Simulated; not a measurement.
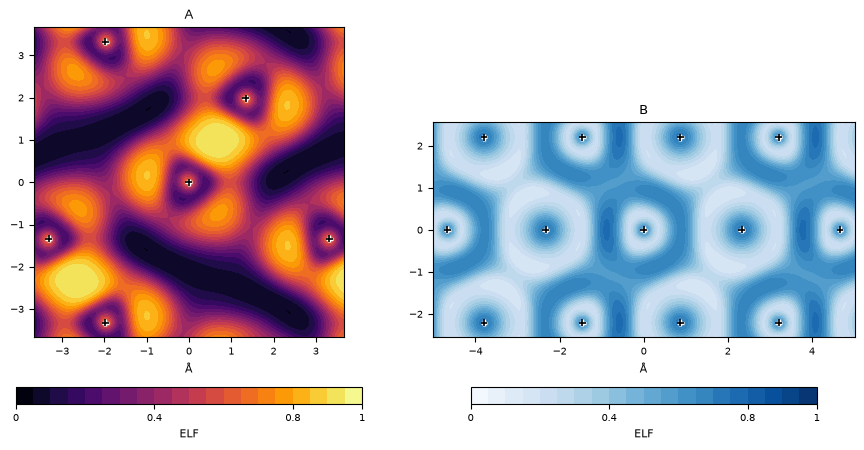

The ELF of 2 systems, each on a plane through atoms (crosses mark nuclei in the plane).

These are results of an electronic-structure code, DFT r2SCAN, scalar-relativistic, plane waves, PAW, not measurements.

System 1: Si, the (100) plane of the conventional cell. Space group Ia-3.

```yaml
crystal:
  lattice:
    - [6.64480, 0.00000, 0.00000]
    - [0.00000, 6.64480, 0.00000]
    - [0.00000, 0.00000, 6.64480]
  atoms:
    - { symbol: Si, position: [0.10092, 0.10092, 0.10092] }
    - { symbol: Si, position: [0.60092, 0.60092, 0.60092] }
    - { symbol: Si, position: [0.89908, 0.39908, 0.10092] }
    - { symbol: Si, position: [0.39908, 0.89908, 0.60092] }
    - { symbol: Si, position: [0.10092, 0.89908, 0.39908] }
    - { symbol: Si, position: [0.60092, 0.39908, 0.89908] }
    - { symbol: Si, position: [0.39908, 0.10092, 0.89908] }
    - { symbol: Si, position: [0.89908, 0.60092, 0.39908] }
    - { symbol: Si, position: [0.39908, 0.39908, 0.39908] }
    - { symbol: Si, position: [0.89908, 0.89908, 0.89908] }
    - { symbol: Si, position: [0.60092, 0.10092, 0.39908] }
    - { symbol: Si, position: [0.10092, 0.60092, 0.89908] }
    - { symbol: Si, position: [0.39908, 0.60092, 0.10092] }
    - { symbol: Si, position: [0.89908, 0.10092, 0.60092] }
    - { symbol: Si, position: [0.10092, 0.39908, 0.60092] }
    - { symbol: Si, position: [0.60092, 0.89908, 0.10092] }
```

System 2: SiNi, the (11̄0) plane of the conventional cell. Space group Pmmn; a cell that goes back to a database of computed crystals (as listed there, or changed since), not necessarily the ambient phase; computed without spin polarisation.

Q: Match each panel to its system.

A: Panel A is system 1, Si: the plane holds Si. Si–Si (2.39 Å): the ELF peaks at about 0.95 between the atoms. Panel B is system 2, SiNi: the plane holds Si and Ni. Si–Ni (2.33 Å): the ELF peaks at about 0.75 in the valence shell of Si, 0.9 Å from its nucleus, and is about 0.50 at the midpoint.

Timing: of two timed runs behind this (r2SCAN cell relaxation; inputs of 4 to 8 atoms), the shorter took 23 s of wall time and the longer 2.8 min, on 2 to 4 threads of Arm Neoverse V1 or Arm Neoverse V2. Launch command of the longer: `dft run input.yaml --threads 2 --pin off --max-ram 5120MiB --backend cpu --events-out ev --progress --plain --runs-dir out`. The hosts were shared, and the program was a development build.
